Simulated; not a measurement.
## Run report: EuGe3Rh, single-point calculation

- system: EuGe3Rh (I4mm, 5 atoms in the cell)
- method: DFT PBE+U, scalar-relativistic, plane waves, PAW, Ueff = 6 eV on Eu f, spin-polarised

The structure derives from a Materials Project entry. Figures and captions count atoms from 1; the log counts them from 0 in places.

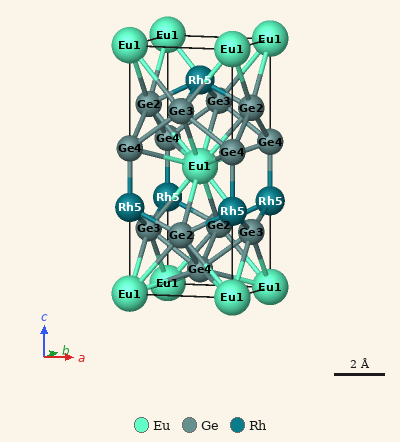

**Figure 1.** The structure (ball-and-stick view of the cell 2 times as large as that of the calculation, set on its symmetry axes, seen at an oblique angle; atoms are numbered from 1 in the order of the input).

**The input**
```yaml
crystal:
  lattice:
    - [-2.20491697, 2.20491697, 5.03500191]
    - [2.20491697, -2.20491697, 5.03500191]
    - [2.20491697, 2.20491697, -5.03500191]
  atoms:
    - { symbol: Eu, position: [0.00195683, 0.00195683, 0.0], spin: 7.0 }
    - { symbol: Ge, position: [0.24426867, 0.74426867, 0.5] }
    - { symbol: Ge, position: [0.74426867, 0.24426867, 0.5] }
    - { symbol: Ge, position: [0.58653914, 0.58653914, 0.0] }
    - { symbol: Rh, position: [0.3487667, 0.3487667, 0.0] }
basis:
  ecutwfc: 420
  ecutrho_ratio: 4
kpoints:
  mp_grid: { grid: [5, 5, 5] }
hamiltonian:
  xc: pbe
  hubbard: { sites: [{ species: Eu, l: f, u_eff: 6.0 }] }
scf:
  occupations: { method: gaussian, width: 0.05 }
output:
  forces: true
  stress: true
  eigenvalues: true
  populations: true
  hubbard: { sites: [{ species: Eu, l: f }] }
magnetization:
  spin_polarized: true
```

Machine: 8 threads of Arm Neoverse V1, 24 GiB of memory available, shared host.

Launched with:
```bash
dft run input.yaml --threads 8 --pin off --max-ram 22528MiB --backend cpu --events-out ev --progress --plain --runs-dir out
```

**What the program printed**
```
Eu: projections on atomic orbitals take those of the free atom [Kr 4d10] 4f7 5s2 5p6 5d0 6s2, of charge +0.00 (hamiltonian.pseudopotentials.projection_atoms); the dataset's partial waves leave at most 1.0e-3 of an orbital's norm unspanned inside its sphere
Ge: projections on atomic orbitals take those of the free atom [Ar] 3d10 4s2 4p2, of charge +0.00 (hamiltonian.pseudopotentials.projection_atoms); the dataset's partial waves leave at most 1.2e-6 of an orbital's norm unspanned inside its sphere
Rh: projections on atomic orbitals take those of the free atom [Ar 3d10] 4s2 4p6 4d8 5s1, of charge +0.00 (hamiltonian.pseudopotentials.projection_atoms); the dataset's partial waves leave at most 8.9e-6 of an orbital's norm unspanned inside its sphere
Engine: dft, aarch64-unknown-linux-gnu
Pseudopotentials: kind: paw
Pseudopotential: Eu, paw, valence charge 17, recommended cutoff 420 eV (normal), Eu.paw
Pseudopotential: Ge, paw, valence charge 14, recommended cutoff 420 eV (normal), Ge.paw
Pseudopotential: Rh, paw, valence charge 17, recommended cutoff 420 eV (normal), Rh.paw
Functional definition: PBE
  parameter kappa = 0.804
  parameter beta = 0.06672455060314922
  exchange = pbe_x(kappa = kappa, mu = beta*pi^2/3)
  correlation = pbe_c(beta = beta)
Crystal: 5 atoms, lattice volume = 97.914 Å³
Basis set: ecut = 420 eV, 1929 PW (Γ), exchange–correlation on 80×80×80 points (8 copies of the dense FFT grid, shifted against one another)
Bands: 51, of which v1, the nominal top of the filled ones, is band 38 counted from 1 (37 counted from 0)
Symmetry: 8 space group operations
Space group: I4mm (ITA 107), of the structure as read, at distance tolerance 4.6e-5 Å
Magnetic group: BNS 107.227 (UNI 887), of the structure as read, at distance tolerance 4.6e-5 Å
k-points: 18 of 125 (time reversal used)
Non-local potential: Eu, projectors of the file, l = 0: 3, l = 1: 2, l = 2: 2, l = 3: 3
Non-local potential: Ge, projectors of the file, l = 0: 2, l = 1: 2, l = 2: 3, l = 3: 1
Non-local potential: Rh, projectors of the file, l = 0: 3, l = 1: 2, l = 2: 2, l = 3: 1
PAW form: soft (Blöchl's): semilocal exchange-correlation on the pseudo side does not see the compensation charge
PAW one-centre angular grid: Eu, 590 points (default); XC on 64 Gauss nodes
PAW one-centre angular grid: Ge, 590 points (default); XC on 64 Gauss nodes
PAW one-centre angular grid: Rh, 590 points (default); XC on 64 Gauss nodes
Initial density: superposition of atomic densities (chi_scale 0.1, normalization cell, long waves kept (reshape's long-wave potential 0.01 eV rms))
Initial wavefunctions: pseudopotential atomic-orbital guess
Functional: x = pbe(κ = 0.804, μ = 0.2195149727645171), c = pbe(β = 0.06672455060314922)
SCF iter   1: F=—  HF=-28057.016967 eV  |F-HF|=—  |Δ(HF+E_count)|=         —  Δρ=6.31e-2 (↑6.31e-2 ↓5.37e-2)  dr2=1.67e1  dr2_m=4.95e-1  M=6.913 μB ∫|m|=7.089 μB  β_m=0.30  ethr=3.10e-3  ⟨swp⟩=6.0  Hψ=6322  notcnv=0  defer=6
preconditioner: auto → Kerker (q_TF=auto, 2.615 Å⁻¹)  [metal: Δε(μ)=0.041 eV  Ē_g=18.941 eV  σ=0.050 eV  W_gap=0.42  n_scr=32 (ndim 8)  ℏωp=30.5 eV  f_vac=0.000  D(μ)=3.51/eV (n_scr^D=32)]
spin=Collinear: Kerker preconditioning applied to the charge; magnetization (m = ρ↑ − ρ↓) channel mixes plain (no charge-response kernel on spin).
SCF iter   2: F=—  HF=-28056.036265 eV  |F-HF|=—  |Δ(HF+E_count)|=   9.81e-1  Δρ=2.63e-2 (↑2.63e-2 ↓1.89e-2)  dr2=9.27e-1  dr2_m=2.15e-1  M=6.784 μB ∫|m|=7.104 μB  β_m=0.34  ethr=3.10e-3  ⟨swp⟩=2.9  Hψ=4011  notcnv=0  defer=1
preconditioner: auto → Resta (q_TF=auto, 2.615 Å⁻¹)  ε∞=3.5  [insulator: Δε(μ)=0.085 eV  Ē_g=19.127 eV  σ=0.050 eV  W_gap=0.76  n_scr=32 (ndim 8)  ℏωp=30.5 eV  f_vac=0.000  D(μ)=1.62/eV (n_scr^D=10)  ε∞_Penn≈3.5]
spin=Collinear: Resta preconditioning applied to the charge; magnetization (m = ρ↑ − ρ↓) channel mixes plain (no charge-response kernel on spin).
SCF iter   3: F=—  HF=-28056.529105 eV  |F-HF|=—  |Δ(HF+E_count)|=   4.93e-1  Δρ=1.59e-2 (↑1.59e-2 ↓1.13e-2)  dr2=3.07e-1  dr2_m=7.72e-2  M=6.794 μB ∫|m|=7.147 μB  β_m=0.63  ethr=1.22e-3  ⟨swp⟩=2.9  Hψ=3752  notcnv=0
SCF iter   4: F=—  HF=-28057.078022 eV  |F-HF|=—  |Δ(HF+E_count)|=   5.49e-1  Δρ=6.23e-3 (↑6.23e-3 ↓3.09e-3)  dr2=8.37e-2  dr2_m=5.98e-3  M=6.878 μB ∫|m|=7.218 μB  β_m=0.56  ethr=4.03e-4  ⟨swp⟩=3.6  Hψ=4819  notcnv=0
SCF iter   5: F=—  HF=-28057.076204 eV  |F-HF|=—  |Δ(HF+E_count)|=   1.82e-3  Δρ=1.35e-3 (↑1.35e-3 ↓1.30e-3)  dr2=3.63e-3  dr2_m=4.27e-4  M=6.873 μB ∫|m|=7.213 μB  β_m=0.61  ethr=1.10e-4  ⟨swp⟩=4.3  Hψ=4288  notcnv=0  defer=1
SCF iter   6: F=—  HF=-28057.079588 eV  |F-HF|=—  |Δ(HF+E_count)|=   3.38e-3  Δρ=1.08e-3 (↑1.08e-3 ↓5.24e-4)  dr2=2.04e-3  dr2_m=2.27e-4  M=6.849 μB ∫|m|=7.207 μB  β_m=0.81  ethr=4.78e-6  ⟨swp⟩=2.6  Hψ=3360  notcnv=0
SCF iter   7: F=—  HF=-28057.080437 eV  |F-HF|=—  |Δ(HF+E_count)|=   8.49e-4  Δρ=2.22e-4 (↑1.97e-4 ↓2.22e-4)  dr2=2.14e-4  dr2_m=2.81e-6  M=6.840 μB ∫|m|=7.211 μB  β_m=0.73  ethr=2.69e-6  ⟨swp⟩=3.0  Hψ=3474  notcnv=0
SCF iter   8: F=—  HF=-28057.080323 eV  |F-HF|=—  |Δ(HF+E_count)|=   1.14e-4  Δρ=3.81e-4 (↑3.81e-4 ↓8.08e-5)  dr2=1.31e-4  dr2_m=3.70e-5  M=6.841 μB ∫|m|=7.214 μB  β_m=0.71  ethr=2.82e-7  ⟨swp⟩=2.0  Hψ=3376  notcnv=0
Initial density: handed on by an earlier stage of this run
iter 1 solved again at ethr=3.49e-7 eV; its pass at ethr=1.32e-6 eV (dr2=2.65e-4 eV) is discarded
SCF iter   1: F=—  HF=-28057.080368 eV  |F-HF|=—  |Δ(HF+E_count)|=         —  Δρ=2.01e-4 (↑2.01e-4 ↓6.94e-5)  dr2=3.72e-5  dr2_m=1.10e-5  M=6.838 μB ∫|m|=7.213 μB  ethr=3.49e-7  ⟨swp⟩=2.2  Hψ=12322  notcnv=0
iteration 1: the SCF starts in the orbital order of the open f shells that the search before it chose, by its bands or by converging an SCF in each of two, with that order's moments; no other order was found more than 0.2 meV higher (one found slightly lower counts as degenerate)
preconditioner: auto → Kerker (q_TF=auto, 2.615 Å⁻¹)  [metal: Δε(μ)=0.023 eV  Ē_g=19.447 eV  σ=0.050 eV  W_gap=0.25  n_scr=32 (ndim 8)  ℏωp=30.5 eV  f_vac=0.000  D(μ)=3.69/eV (n_scr^D=32)]
spin=Collinear: Kerker preconditioning applied to the charge; magnetization (m = ρ↑ − ρ↓) channel mixes plain (no charge-response kernel on spin).
SCF iter   2: F=—  HF=-28057.080414 eV  |F-HF|=—  |Δ(HF+E_count)|=         —  Δρ=2.39e-4 (↑2.39e-4 ↓7.17e-5)  dr2=1.05e-4  dr2_m=8.70e-6  M=6.837 μB ∫|m|=7.212 μB  β_m=0.30  ethr=4.89e-8  ⟨swp⟩=2.5  Hψ=3394  notcnv=0
Mixer restart at iter 2: flushing history
SCF iter   3: F=—  HF=-28057.080387 eV  |F-HF|=—  |Δ(HF+E_count)|=   2.66e-5  Δρ=8.24e-5 (↑8.24e-5 ↓4.42e-5)  dr2=2.90e-5  dr2_m=5.47e-7  M=6.838 μB ∫|m|=7.213 μB  β_m=0.36  ethr=4.89e-8  ⟨swp⟩=2.0  Hψ=3182  notcnv=0
SCF iter   4: F=—  HF=-28057.080381 eV  |F-HF|=—  |Δ(HF+E_count)|=   5.88e-6  Δρ=2.76e-5 (↑2.30e-5 ↓2.76e-5)  dr2=8.01e-6  dr2_m=4.96e-8  M=6.838 μB ∫|m|=7.213 μB  β_m=0.68  ethr=3.81e-8  ⟨swp⟩=1.9  Hψ=2238  notcnv=0
SCF iter   5: F=—  HF=-28057.080379 eV  |F-HF|=—  |Δ(HF+E_count)|=   2.44e-6  Δρ=1.55e-5 (↑1.55e-5 ↓7.29e-6)  dr2=4.37e-7  dr2_m=4.16e-8  M=6.838 μB ∫|m|=7.213 μB  β_m=0.84  ethr=1.05e-8  ⟨swp⟩=2.0  Hψ=2931  notcnv=0
SCF iter   6: F=—  HF=-28057.080379 eV  |F-HF|=—  |Δ(HF+E_count)|=   2.64e-7  Δρ=7.50e-6 (↑7.50e-6 ↓6.18e-6)  dr2=2.06e-7  dr2_m=2.24e-9  M=6.839 μB ∫|m|=7.213 μB  β_m=0.82  ethr=5.75e-10  ⟨swp⟩=2.1  Hψ=3045  notcnv=0
SCF iter   7: F=-28057.080379 eV  HF=-28057.080379 eV  |F-HF|=7.35e-8  |Δ(HF+E_count)|=   5.46e-9  Δρ=3.62e-6 (↑3.62e-6 ↓3.39e-6)  dr2=7.88e-8  dr2_m=1.65e-9  M=6.839 μB ∫|m|=7.213 μB  ethr=1.32e-10  ⟨swp⟩=4.3  Hψ=7541  notcnv=0
SCF 1 converged in 7 iterations: F = -28057.080379 eV  dr2 = 7.88e-8
  greatest PAW one-centre occupation: 1.000 electrons in one spin orbital (limit 2), on the Eu atom at site 0 (counted from 0), in its partial waves of l = 0
the search or the solves at the SCF's close seem to have found levels that the self-consistency loop had missed (the run counts 1). By its estimate they hold under 1e-12 electrons; where the run keeps them, the occupations were computed again with them
SCF converged after 15 iterations (8 of them in the search for the orbital order of the open f shells)
Magnetization: 6.8387 μB (41.4193 up, 34.5807 down)
Absolute magnetization: 7.2115 μB (∫|ρ↑−ρ↓|, with the PAW one-centre terms)
Spin contamination: 0.1653 ħ² per cell (⟨S²⟩ above its minimum at these occupations)
Per-site moments (μB) at R_I (Å): [(6.884689919662574, 1.333388996703327), (-0.020121382275180684, 1.0077996173173422), (-0.02012138227518124, 1.0077996173173422), (-0.022698755858235848, 0.9876773688749221), (-0.06034606392748512, 0.9876773688749221)]
Free energy (F): -28057.080379 eV
Harris-Foulkes:  -28057.080379 eV  (|F-HF|=7.35e-8)
Internal energy: -28057.075836 eV  (E = F + TS)
E sigma→0 (E₀):  -28057.078108 eV
Entropy (-TS):   -0.004543 eV (-0.909 meV/atom)
Fermi energy:    13.315620 eV
--- Per-component energies (eV) ---
  E_band       = -446.785152
  E_kinetic    = 1264.240322
  E_local      = -10416.563000  (includes V_loc(G=0)·N_el)
  E_nonlocal   = 2085.424583
  E_hartree    = 4375.398253
  E_xc         = -628.853308
  E_vxc        = -679.356996  (∫ρ·V_xc dr)
  E_hubbard    = 0.209974  (on-site DFT+U / exact-exchange correction)
  E_vhub       = -20.452784  (the Hubbard potential's part of the band-sum identity)
  E_paw        = -16034.651804  (= ΣΔE_a)
  E_vpaw       = -1430.881402  (= ΣTr[D̂ρ^β])
  E_aug_tail   = 0.001819  (compensation charges beyond the density's cutoff)
  E_ewald      = -8702.282675
  E_smearing   = -0.004543  (= −TS)
  E_closure    = -0.000000  (closes the sum)
  Σ components = -28057.080379   (vs F -28057.080379, Δ=0.00e0)
--- Forces (eV/Å), atoms counted from 1 ---
  atom   1  Eu     0.00000000     0.00000000    -0.09871116
  atom   2  Ge    -0.00000000    -0.00000000     0.04695501
  atom   3  Ge     0.00000000     0.00000000     0.04695501
  atom   4  Ge     0.00000000    -0.00000000     0.00106109
  atom   5  Rh    -0.00000000    -0.00000000     0.00373780
  max |Σ_I F_I| component: 2.26e-6 eV/Å
--- Stress (GPa, compression-positive) ---
        3.259331       0.000000      -0.000000
        0.000000       3.259331       0.000000
       -0.000000       0.000000       3.664181
  P = ⅓ Tr σ = 3.3943 GPa (33.943 kbar)
--- Band table (eV; the first three rows and the last of 36) ---
  k-point 0 ↑: bands = ["-64.9828", "-32.9265", "-32.9265", "-32.9214", "-26.8396", "-11.1605", "-11.1560", "-11.1329", "-11.1329", "-11.1215", "-11.0597", "-11.0454", "-11.0417", "-11.0415", "-11.0179", "-11.0179", "-10.9870", "-10.9744", "-10.9738", "-10.9738", "-5.7888", "-5.6946", "-5.6946", "1.5352", "6.3508", "6.4422", "8.9186", "8.9186", "9.9855", "10.7325", "10.9110", "11.0108", "11.4479", "11.4479", "11.5170", "11.5170", "11.6241", "11.6719", "11.7895", "12.1862", "12.1862", "14.2576", "14.2576", "14.7304", "14.8703", "17.0760", "17.8875", "17.8875", "18.2322", "18.5279", "19.1855"]
  k-point 1 ↑: bands = ["-64.9828", "-32.9271", "-32.9270", "-32.9211", "-26.8380", "-11.1605", "-11.1374", "-11.1366", "-11.1300", "-11.1211", "-11.0612", "-11.0547", "-11.0451", "-11.0387", "-11.0175", "-11.0155", "-10.9917", "-10.9805", "-10.9771", "-10.9729", "-5.7806", "-5.7324", "-5.7246", "2.1377", "5.6031", "6.2466", "8.5601", "9.2914", "10.2336", "10.4646", "10.8908", "11.2295", "11.4394", "11.4868", "11.4904", "11.5128", "11.5566", "11.7139", "11.7660", "12.1878", "12.3974", "12.6851", "13.6747", "15.5804", "16.0190", "16.8195", "17.6926", "17.7906", "18.4269", "19.0358", "19.4298"]
  k-point 2 ↑: bands = ["-64.9828", "-32.9279", "-32.9279", "-32.9206", "-26.8354", "-11.1541", "-11.1497", "-11.1385", "-11.1126", "-11.1042", "-11.0926", "-11.0732", "-11.0216", "-11.0207", "-11.0163", "-11.0145", "-10.9992", "-10.9871", "-10.9836", "-10.9766", "-5.7826", "-5.7734", "-5.7663", "3.6344", "4.7788", "5.3721", "8.4189", "9.2079", "9.9862", "10.3549", "10.7804", "11.0403", "11.4010", "11.4355", "11.4829", "11.4910", "11.5553", "11.5595", "11.6136", "11.7103", "11.7920", "12.1944", "15.8478", "16.2865", "16.8716", "17.7831", "18.0871", "18.4180", "18.4960", "18.9594", "19.5665"]
  k-point 17 ↓: bands = ["-65.0298", "-32.9797", "-32.9712", "-32.9707", "-23.7238", "-11.1668", "-11.1516", "-11.1389", "-11.1366", "-11.1310", "-11.0605", "-11.0589", "-11.0515", "-11.0421", "-11.0266", "-11.0189", "-11.0004", "-10.9849", "-10.9810", "-10.9787", "-3.5685", "-3.4483", "-3.3783", "2.3966", "5.3049", "5.9538", "9.1363", "9.5073", "9.6067", "10.5774", "10.5987", "11.2976", "11.9979", "13.9433", "14.4487", "15.5039", "15.9293", "16.0438", "16.0698", "16.4437", "16.6564", "17.4584", "18.6769", "18.9466", "19.9233", "20.8875", "22.0625", "22.1802", "22.2307", "22.2494", "22.2680"]
Occupation matrices written to [file]
--- Löwdin populations: 5 sites ---
  site symbol       q [e]    m [muB]
     0     Eu     17.0158     7.0526
     1     Ge     13.9920    -0.0423
     2     Ge     13.9920    -0.0423
     3     Ge     14.0090    -0.0592
     4     Rh     16.8321    -0.0651
  spilling = 0.002094 (of n_electrons = 76.000000)
--- Occupation matrices: 1 shell (run DFT+U table (all-electron-ortho-atomic); ε = 1.35e-3) ---
  Eu0 f_4F: site group C4v (4mm)
  Eu0 f_4F up     Tr n = 6.9435  λ = 0.989 0.990 0.990 0.990 0.993 0.996 0.996  [4× z3 0.25 E(0.50) | z(x2-y2) 1.00 B1(1.00) | 2× xz2 0.29 E(1.00)]
  Eu0 f_4F dn     Tr n = 0.0141  λ = 0.001 0.001 0.002 0.002 0.002 0.002 0.003  [7× z3 0.14 E(0.57)]
  Tr n, λ and their labels are of the run-group-symmetrised matrices; stabiliser: 8 of 16 elements of G0×{1,Θ} (closed), max defect 2.7e-15 at τ = 2.9e-4
```

**File populations.tsv**
```
# site	symbol	l	j	q_up	q_dn
# orbitals = lowdin
# n_electrons = 76.000000
# spilling = 0.002094
# projection_atom_Eu: [Kr 4d10] 4f7 5s2 5p6 5d0 6s2
# projection_atom_Ge: [Ar] 3d10 4s2 4p2
# projection_atom_Rh: [Ar 3d10] 4s2 4p6 4d8 5s1
0	Eu	0_5S	-	0.974233	0.978528
0	Eu	0_6S	-	0.189524	0.171792
0	Eu	1_5P	-	2.988378	2.981249
0	Eu	2_5D	-	0.932265	0.831798
0	Eu	3_4F	-	6.949827	0.018254
1	Ge	0_4S	-	0.706528	0.719136
1	Ge	1_4P	-	1.269525	1.299289
1	Ge	2_3D	-	4.998753	4.998731
2	Ge	0_4S	-	0.706528	0.719136
2	Ge	1_4P	-	1.269525	1.299289
2	Ge	2_3D	-	4.998753	4.998731
3	Ge	0_4S	-	0.694359	0.703521
3	Ge	1_4P	-	1.282001	1.332133
3	Ge	2_3D	-	4.998510	4.998450
4	Rh	0_4S	-	0.988577	0.988550
4	Rh	0_5S	-	0.236915	0.241729
4	Rh	1_4P	-	2.990111	2.990304
4	Rh	2_4D	-	4.167895	4.227993
```

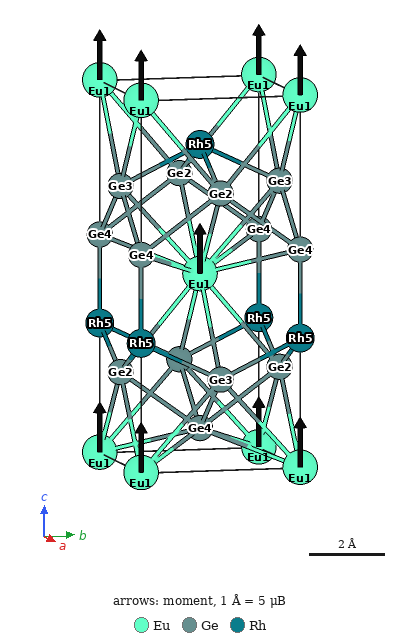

**Figure 2.** Magnetic moments of the sites as black arrows (ball-and-stick view of the cell 2 times as large as that of the calculation, set on its symmetry axes, seen slightly off an axis; atoms are numbered from 1 in the order of the input); small moments hardly show. The run is collinear, so the axis drawn is arbitrary. Site moments: Eu1 (6.88 μB); Rh5 (−0.06 μB). They are counted near the atoms and needn't add up to the moment of the cell.

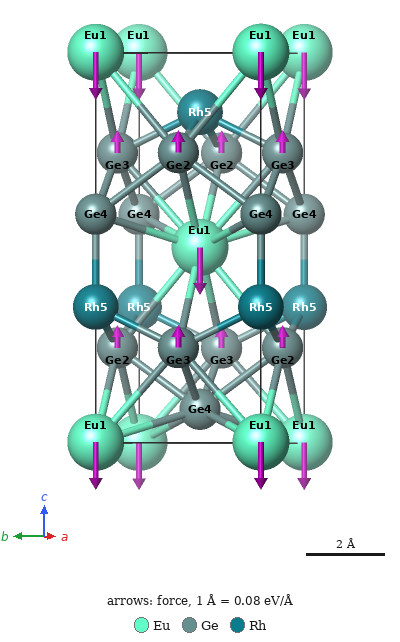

**Figure 3.** Forces on the atoms as pink arrows (ball-and-stick view of the cell 2 times as large as that of the calculation, set on its symmetry axes, seen at an oblique angle; atoms are numbered from 1 in the order of the input); the smallest are left out. The largest act on Eu1 (0.10 eV/Å); Ge2, Ge3 (0.05 eV/Å). The geometry is not a stationary point of this energy.

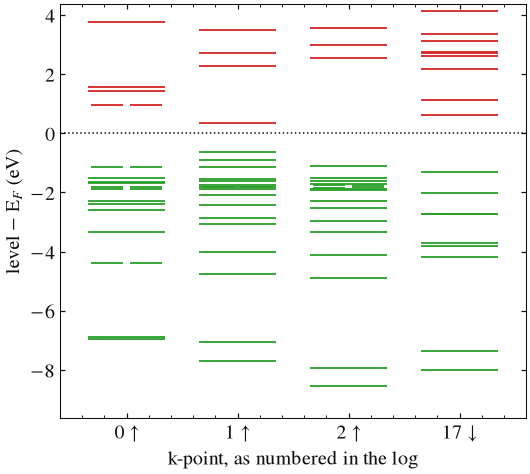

**Figure 4.** Kohn–Sham levels near the Fermi level (dotted) at the few k-points that the log prints; levels within 0.02 eV of each other stand side by side. The system is metallic on the full mesh.

**Results in brief**

| quantity | value |
| --- | --- |
| outcome | converged |
| space group (tolerance 0.01 Å) | I4mm (107) |
| electrons treated | 76 |
| free energy | −28057.0804 eV |
| Fermi energy | 13.316 eV |
| gap on the k-point mesh | none (metallic) |
| net moment of the cell | 6.84 μB |
| integrated absolute moment | 7.21 μB |
| pressure | 3.39 GPa |
| largest force (length of the vector) | 0.099 eV/Å |
| wall time | 9.2 s (CPU time 65 s) |
| peak memory | 0.74 GiB |

**Notes**

DFT+U on an f shell has many self-consistent states, and spin–orbit coupling is left out here.
